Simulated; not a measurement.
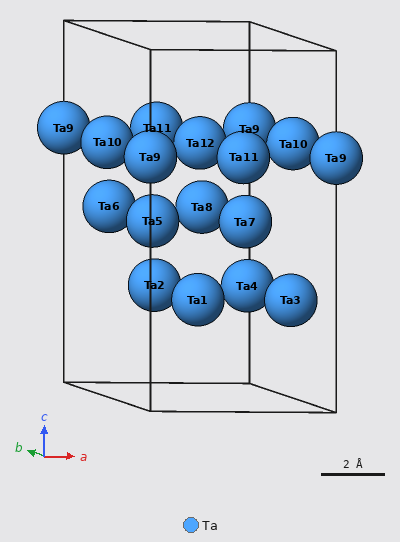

The input geometry (spheres-only view of the cell of the calculation, with the vacuum cut short, seen slightly off an axis; atoms are numbered from 1 in the order of the input).

Single-point calculation, with input and output: Ta

- system: Ta (slab, 12 atoms in the cell)
- method: DFT PBE, scalar-relativistic, plane waves, PAW, PAW set soft_1, no spin polarisation

The structure derives from an entry of the Crystallography Open Database. Figures and captions count atoms from 1; the log counts them from 0 in places.

## Log
```
Engine: dft, x86_64-unknown-linux-gnu
Pseudopotentials: kind: paw
Pseudopotential: Ta, paw, valence charge 13, recommended cutoff 420 eV (normal), [file]
Functional definition: PBE
  parameter kappa = 0.804
  parameter beta = 0.06672455060314922
  exchange = pbe_x(kappa = kappa, mu = beta*pi^2/3)
  correlation = pbe_c(beta = beta)
Crystal: 12 atoms, lattice volume = 627.308 Å³
Basis set: ecut = 420 eV, 12187 PW (Γ), exchange–correlation on 80×80×288 points (8 copies of the dense FFT grid, shifted against one another)
Bands: 94, of which v1, the nominal top of the filled ones, is band 78 counted from 1 (77 counted from 0)
Symmetry: 24 space group operations
Space group: P3m1 (ITA 156), of the structure as read, at distance tolerance 8.6e-5 Å
k-points: 7 of 36 (time reversal used)
Non-local potential: Ta, projectors of the file, l = 0: 3, l = 1: 2, l = 2: 2, l = 3: 1
PAW form: soft (Blöchl's): semilocal exchange-correlation on the pseudo side does not see the compensation charge
PAW one-centre angular grid: Ta, 590 points (default); XC on 64 Gauss nodes
Initial density: superposition of atomic densities (neutral atoms: chi_scale 0, normalization atom)
Initial wavefunctions: pseudopotential atomic-orbital guess
Functional: x = pbe(κ = 0.804, μ = 0.2195149727645171), c = pbe(β = 0.06672455060314922)
SCF iter   1: F=—  HF=-119193.685971 eV  |F-HF|=—  |Δ(HF+E_count)|=         —  Δρ=3.72e-2  dr2=7.50e1  ethr=3.10e-3  p=-0.000 e·Å  D=-2.86e-7 V/Å  ΔV_dip=0.00 eV  dr2_dipole=1.70e-5  V_vac-E_F(+/−)=6.87/6.87 eV  ⟨swp⟩=8.9  Hψ=3081  notcnv=0
efield: sawtooth ramp at fractional position 0.7953 (placed from the atoms, in the widest stretch of the axis that holds none; the zero of the levels goes with the place), width 0.0400; the density the first Hamiltonian is built on has a dipole p = -0.000 e·Å; the dipole correction subtracts the counter field D = -2.86e-7 V/Å, which shifts the + side's vacuum level by +0.00 eV against the − side's; the planar-averaged density in the ramp window peaks in size at 5.2e-6 e/Å³
preconditioner: auto → LDOS  [metal: Δε(μ)=0.041 eV  Ē_g=3.556 eV  σ=0.100 eV  W_gap=0.23  n_scr=96 (ndim 8)  ℏωp=11.5 eV  f_vac=0.538  D(μ)=17.78/eV (n_scr^D=122)  β→1.0]
SCF iter   2: F=—  HF=-119188.221593 eV  |F-HF|=—  |Δ(HF+E_count)|=    5.46e0  Δρ=2.30e-2  dr2=2.33e1  ethr=3.10e-3  p=-0.001 e·Å  D=-2.34e-4 V/Å  ΔV_dip=0.00 eV  dr2_dipole=1.39e-3  V_vac-E_F(+/−)=3.87/3.87 eV  ⟨swp⟩=4.1  Hψ=1559  notcnv=0  defer=26
SCF iter   3: F=—  HF=-119186.901760 eV  |F-HF|=—  |Δ(HF+E_count)|=    1.32e0  Δρ=5.70e-3  dr2=6.15e-1  ethr=3.10e-3  p=0.001 e·Å  D=3.58e-4 V/Å  ΔV_dip=-0.01 eV  dr2_dipole=1.54e-4  V_vac-E_F(+/−)=5.03/5.04 eV  ⟨swp⟩=3.4  Hψ=1309  notcnv=0  defer=33
SCF iter   4: F=—  HF=-119186.863556 eV  |F-HF|=—  |Δ(HF+E_count)|=   3.82e-2  Δρ=1.95e-3  dr2=5.03e-2  ethr=3.94e-4  p=0.000 e·Å  D=1.04e-4 V/Å  ΔV_dip=-0.00 eV  dr2_dipole=7.49e-5  V_vac-E_F(+/−)=4.76/4.76 eV  ⟨swp⟩=3.0  Hψ=1339  notcnv=0  defer=33
SCF iter   5: F=—  HF=-119186.860563 eV  |F-HF|=—  |Δ(HF+E_count)|=   2.99e-3  Δρ=5.63e-4  dr2=1.56e-3  ethr=3.22e-5  p=0.000 e·Å  D=1.23e-4 V/Å  ΔV_dip=-0.00 eV  dr2_dipole=1.48e-5  V_vac-E_F(+/−)=4.71/4.71 eV  ⟨swp⟩=2.6  Hψ=1011  notcnv=1  defer=33
SCF iter   6: F=—  HF=-119186.861487 eV  |F-HF|=—  |Δ(HF+E_count)|=   9.24e-4  Δρ=1.69e-4  dr2=3.02e-4  ethr=9.99e-7  p=-0.000 e·Å  D=-4.32e-6 V/Å  ΔV_dip=0.00 eV  dr2_dipole=3.92e-6  V_vac-E_F(+/−)=4.69/4.69 eV  ⟨swp⟩=2.4  Hψ=988  notcnv=0  defer=33
SCF iter   7: F=—  HF=-119186.861524 eV  |F-HF|=—  |Δ(HF+E_count)|=   3.67e-5  Δρ=4.67e-5  dr2=3.10e-5  ethr=1.94e-7  p=0.000 e·Å  D=1.65e-5 V/Å  ΔV_dip=-0.00 eV  dr2_dipole=7.27e-7  V_vac-E_F(+/−)=4.67/4.67 eV  ⟨swp⟩=2.0  Hψ=829  notcnv=0  defer=33
SCF iter   8: F=—  HF=-119186.862033 eV  |F-HF|=—  |Δ(HF+E_count)|=   5.09e-4  Δρ=1.78e-5  dr2=6.21e-6  ethr=1.99e-8  p=-0.000 e·Å  D=-2.52e-5 V/Å  ΔV_dip=0.00 eV  dr2_dipole=4.79e-8  V_vac-E_F(+/−)=4.67/4.67 eV  ⟨swp⟩=3.7  Hψ=1384  notcnv=0  defer=33
SCF iter   9: F=—  HF=-119186.862033 eV  |F-HF|=—  |Δ(HF+E_count)|=   4.25e-7  Δρ=7.14e-6  dr2=6.48e-7  ethr=3.98e-9  p=-0.000 e·Å  D=-1.35e-5 V/Å  ΔV_dip=0.00 eV  dr2_dipole=2.47e-8  V_vac-E_F(+/−)=4.66/4.66 eV  ⟨swp⟩=2.1  Hψ=965  notcnv=0  defer=33
SCF iter  10: F=-119186.862034 eV  HF=-119186.862034 eV  |F-HF|=4.50e-8  |Δ(HF+E_count)|=   3.64e-7  Δρ=1.82e-6  dr2=2.39e-8  ethr=6.41e-11  p=-0.000 e·Å  D=-1.87e-5 V/Å  ΔV_dip=0.00 eV  dr2_dipole=3.43e-11  V_vac-E_F(+/−)=4.66/4.66 eV  ⟨swp⟩=20.3  Hψ=3543  notcnv=0
SCF 1 converged in 10 iterations: F = -119186.862034 eV  dr2 = 2.39e-8
  greatest PAW one-centre occupation: 0.999 electrons in one spin orbital (limit 2), on the Ta atom at site 7 (counted from 0), in its partial waves of l = 0
```

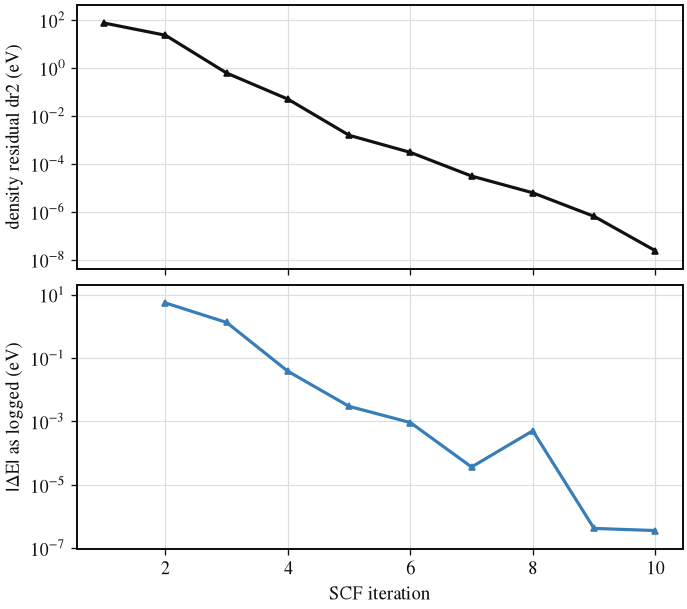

Convergence of the self-consistent field: density residual dr2 and size of the energy change against the SCF iteration. The residual falls at every step.

```
SCF converged after 10 iterations
Free energy (F): -119186.862034 eV
Harris-Foulkes:  -119186.862034 eV  (|F-HF|=4.50e-8)
Internal energy: -119186.757024 eV  (E = F + TS)
E sigma→0 (E₀):  -119186.809529 eV
Entropy (-TS):   -0.105010 eV (-8.751 meV/atom)
Fermi energy:    3.643820 eV
Dipole field:    D = -0.000023 V/Å  (p = -0.000080 e·Å, saw-weighted, corrected)
Work function:   Φ+ = 4.6643 eV   Φ− = 4.6639 eV
Levels:          The Fermi level and band energies are counted from a zero that moves with the ramp; work functions are not
--- Per-component energies (eV) ---
  E_band       = -3649.644310
  E_kinetic    = 4682.626656
  E_local      = -110982.172416  (includes V_loc(G=0)·N_el)
  E_nonlocal   = -132.531701
  E_hartree    = 53396.035332
  E_xc         = -3834.284443
  E_vxc        = -2775.816093  (∫ρ·V_xc dr)
  E_paw        = -99653.082467  (= ΣΔE_a)
  E_vpaw       = -1233.837351  (= ΣTr[D̂ρ^β])
  E_aug_tail   = 0.001102  (compensation charges beyond the density's cutoff)
  E_efield     = 0.000000  (sawtooth field / dipole correction)
  E_vefield    = -0.000000  (∫n·V_field dr)
  E_ewald      = 37336.650913
  E_smearing   = -0.105010  (= −TS)
  E_closure    = -0.000000  (closes the sum)
  Σ components = -119186.862034   (vs F -119186.862034, Δ=0.00e0)
--- Forces (eV/Å), atoms counted from 1 ---
  atom   1  Ta     0.00000000    -0.00000000     0.00812721
  atom   2  Ta     0.00000000    -0.00000000     0.00812721
  atom   3  Ta     0.00000000    -0.00000000     0.00812721
  atom   4  Ta     0.00000000    -0.00000000     0.00812721
  atom   5  Ta     0.00000000     0.00000000     0.00328749
  atom   6  Ta     0.00000000     0.00000000     0.00328749
  atom   7  Ta     0.00000000     0.00000000     0.00328749
  atom   8  Ta     0.00000000     0.00000000     0.00328749
  atom   9  Ta    -0.00000000     0.00000000    -0.01141749
  atom  10  Ta     0.00000000     0.00000000    -0.01141749
  atom  11  Ta     0.00000000     0.00000000    -0.01141749
  atom  12  Ta     0.00000000     0.00000000    -0.01141749
  max |Σ_I F_I| component: 1.11e-5 eV/Å
--- Band table (eV; the first three rows and the last of 7) ---
  k-point 0: bands = ["-64.1567", "-64.1406", "-64.0855", "-64.0855", "-64.0855", "-64.0834", "-64.0834", "-64.0834", "-64.0664", "-64.0225", "-64.0225", "-64.0225", "-31.0727", "-31.0727", "-31.0727", "-31.0581", "-31.0061", "-31.0061", "-31.0061", "-30.9287", "-30.9287", "-30.9287", "-30.7378", "-30.6260", "-30.6260", "-30.6260", "-30.5588", "-30.5588", "-30.5588", "-30.4437", "-30.4437", "-30.4437", "-30.3527", "-30.3527", "-30.3527", "-30.3497", "-30.3497", "-30.3497", "-30.2853", "-30.2632", "-30.2632", "-30.2632", "-30.2258", "-30.2258", "-30.1692", "-30.1692", "-30.1189", "-30.1189", "-3.8994", "-2.2462", "-1.2060", "-0.5367", "-0.5367", "-0.5367", "-0.3413", "-0.3413", "-0.3413", "0.4097", "0.4097", "0.4097", "0.6209", "0.6209", "0.6209", "1.8940", "1.8940", "1.8940", "2.9959", "3.2463", "3.2463", "3.2463", "3.4007", "3.6582", "3.7203", "3.7203", "3.7203", "3.9398", "3.9398", "4.2037", "4.2461", "4.2461", "4.2658", "4.2658", "4.2658", "4.4860", "4.4860", "4.6739", "4.6739", "4.6739", "5.3902", "5.3902", "5.3902", "6.0510", "6.0510", "6.0510"]
  k-point 1: bands = ["-64.1521", "-64.1368", "-64.0905", "-64.0872", "-64.0855", "-64.0855", "-64.0834", "-64.0834", "-64.0634", "-64.0253", "-64.0225", "-64.0225", "-31.0458", "-31.0458", "-31.0415", "-31.0270", "-30.9825", "-30.9825", "-30.9745", "-30.9019", "-30.9019", "-30.8800", "-30.7369", "-30.6614", "-30.6444", "-30.6444", "-30.5462", "-30.5462", "-30.5406", "-30.4642", "-30.4642", "-30.4299", "-30.4083", "-30.4083", "-30.3384", "-30.3378", "-30.3242", "-30.3242", "-30.3127", "-30.2919", "-30.2919", "-30.2729", "-30.2532", "-30.2415", "-30.2005", "-30.1815", "-30.1696", "-30.1279", "-3.6596", "-2.0062", "-0.9508", "-0.6668", "-0.3808", "-0.3808", "-0.2849", "-0.1593", "-0.1593", "0.4811", "0.6445", "0.6445", "0.7674", "0.7769", "0.7769", "1.9308", "1.9308", "1.9559", "2.8787", "3.1986", "3.2539", "3.2539", "3.2573", "3.4693", "3.4693", "3.5426", "3.6001", "3.6901", "4.1162", "4.1391", "4.1391", "4.1523", "4.1997", "4.3354", "4.3418", "4.3680", "4.3943", "4.4151", "4.4151", "4.7112", "4.8536", "5.0451", "5.0451", "5.7514", "5.7514", "6.0701"]
  k-point 2: bands = ["-64.1394", "-64.1264", "-64.1039", "-64.0978", "-64.0856", "-64.0856", "-64.0834", "-64.0834", "-64.0551", "-64.0330", "-64.0225", "-64.0225", "-30.9958", "-30.9783", "-30.9783", "-30.9282", "-30.9282", "-30.9212", "-30.9069", "-30.8365", "-30.8365", "-30.7461", "-30.7428", "-30.6911", "-30.6911", "-30.6877", "-30.5243", "-30.5243", "-30.5122", "-30.5007", "-30.5007", "-30.4858", "-30.4858", "-30.4334", "-30.3917", "-30.3889", "-30.3710", "-30.3710", "-30.3091", "-30.3091", "-30.3064", "-30.3058", "-30.3052", "-30.2833", "-30.2400", "-30.2260", "-30.2150", "-30.1534", "-2.9917", "-1.3618", "-1.1779", "-0.2665", "-0.2396", "-0.0079", "-0.0079", "0.2859", "0.2859", "0.6332", "1.1389", "1.1389", "1.1743", "1.3348", "1.3348", "1.9999", "1.9999", "2.1090", "2.4580", "2.7034", "2.7034", "2.7363", "2.9518", "3.0178", "3.4652", "3.4809", "3.4809", "3.5826", "3.5826", "3.5973", "3.6747", "3.7820", "3.9068", "3.9125", "3.9125", "4.1416", "4.3163", "4.3163", "4.5178", "4.5459", "4.7083", "4.7570", "5.3674", "5.4471", "5.4471", "6.0387"]
  k-point 6: bands = ["-64.1129", "-64.1129", "-64.1129", "-64.1049", "-64.1049", "-64.1049", "-64.0762", "-64.0762", "-64.0384", "-64.0384", "-64.0384", "-64.0174", "-30.9088", "-30.9088", "-30.9088", "-30.8590", "-30.8589", "-30.8427", "-30.8152", "-30.8152", "-30.8152", "-30.7047", "-30.6839", "-30.6838", "-30.6453", "-30.6453", "-30.6453", "-30.6176", "-30.6176", "-30.6176", "-30.4908", "-30.4908", "-30.4908", "-30.4840", "-30.4838", "-30.3765", "-30.3765", "-30.3765", "-30.3459", "-30.3080", "-30.3080", "-30.3080", "-30.3023", "-30.3023", "-30.3023", "-30.2402", "-30.2402", "-30.2402", "-1.5051", "-1.5051", "-1.5051", "-0.1110", "-0.1110", "-0.1110", "1.1135", "1.1812", "1.1824", "1.1873", "1.1873", "1.1873", "1.8395", "1.8395", "1.8395", "1.8622", "1.8629", "2.1076", "2.1076", "2.1076", "2.1698", "2.1698", "2.1698", "2.8730", "2.8730", "2.8730", "2.9059", "2.9059", "2.9059", "3.0535", "3.4198", "3.4199", "3.4630", "3.5599", "4.3057", "4.3057", "4.3057", "4.6969", "4.6969", "4.6969", "5.0457", "5.0457", "5.0457", "5.5112", "5.5112", "5.5112"]
```

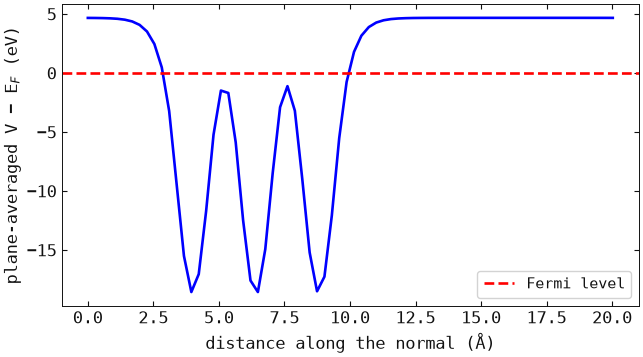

Plane average of the electrostatic potential energy of an electron across the cell, from the Fermi level. The vacuum level lies 4.66 eV above the Fermi level.

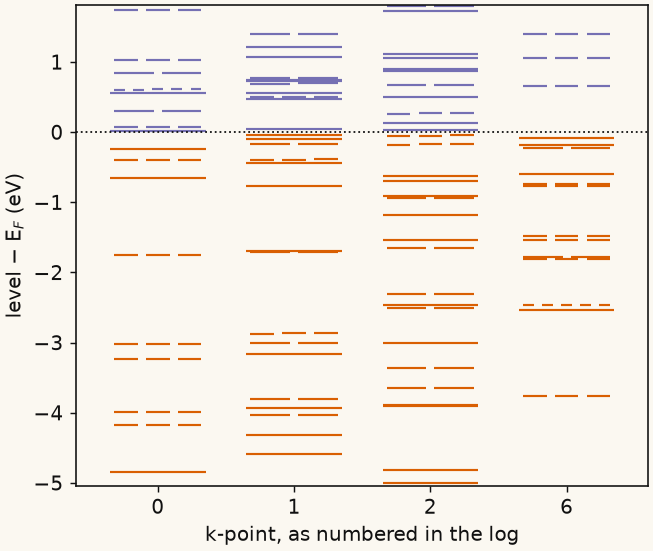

Kohn–Sham levels near the Fermi level (dotted) at the few k-points that the log prints; levels within 0.02 eV of each other stand side by side. The system is metallic on the full mesh.

The run was set up as follows.

## Input file
```yaml
crystal:
  lattice:
    - [5.9723607044, 0.0, 0.0]
    - [-2.9861803522, 5.1722160905, 0.0]
    - [0.0, 0.0, 20.3075821036]
  atoms:
    - { symbol: Ta, position: [0.3333333333, 0.1666666667, 0.1969707659] }
    - { symbol: Ta, position: [0.3333333333, 0.6666666667, 0.1969707659] }
    - { symbol: Ta, position: [0.8333333333, 0.1666666667, 0.1969707659] }
    - { symbol: Ta, position: [0.8333333333, 0.6666666667, 0.1969707659] }
    - { symbol: Ta, position: [0.1666666667, 0.3333333333, 0.3153261445] }
    - { symbol: Ta, position: [0.1666666667, 0.8333333333, 0.3153261445] }
    - { symbol: Ta, position: [0.6666666667, 0.3333333333, 0.3153261445] }
    - { symbol: Ta, position: [0.6666666667, 0.8333333333, 0.3153261445] }
    - { symbol: Ta, position: [0.0, 0.0, 0.4337090481] }
    - { symbol: Ta, position: [0.0, 0.5, 0.4337090481] }
    - { symbol: Ta, position: [0.5, 0.0, 0.4337090481] }
    - { symbol: Ta, position: [0.5, 0.5, 0.4337090481] }
basis:
  ecutwfc: 420
kpoints:
  mp_grid: { grid: [6, 6, 1] }
hamiltonian:
  xc: pbe
  pseudopotentials: { kind: paw, paw: { folder: soft_1 } }
scf:
  occupations: { method: gaussian, width: 0.1 }
output:
  forces: true
  eigenvalues: true
efield:
  axis: 3
  dipole_correction: true
  ramp_width: 0.04
```

Command:
```bash
dft run input.yaml --threads 4 --pin off --max-ram 12288MiB --backend cpu --events-out ev --progress --plain --runs-dir out
```

## Key numbers

| quantity | value |
| --- | --- |
| outcome | converged |
| electrons treated | 156 |
| free energy | −119186.8620 eV |
| work function, top face | 4.66 eV |
| work function, bottom face | 4.66 eV |
| Fermi energy | 3.644 eV |
| gap on the k-point mesh | none (metallic) |
| work function (upper face) | 4.66 eV |
| largest force (length of the vector) | 0.011 eV/Å |
| hardware | 4 threads of AMD EPYC (Zen 5), 32 GiB of memory available, shared host |
| wall time | 3.6 s (CPU time 14 s) |
| peak memory | 1.4 GiB |

## Notes

Spin–orbit coupling is left out, which matters for Ta.
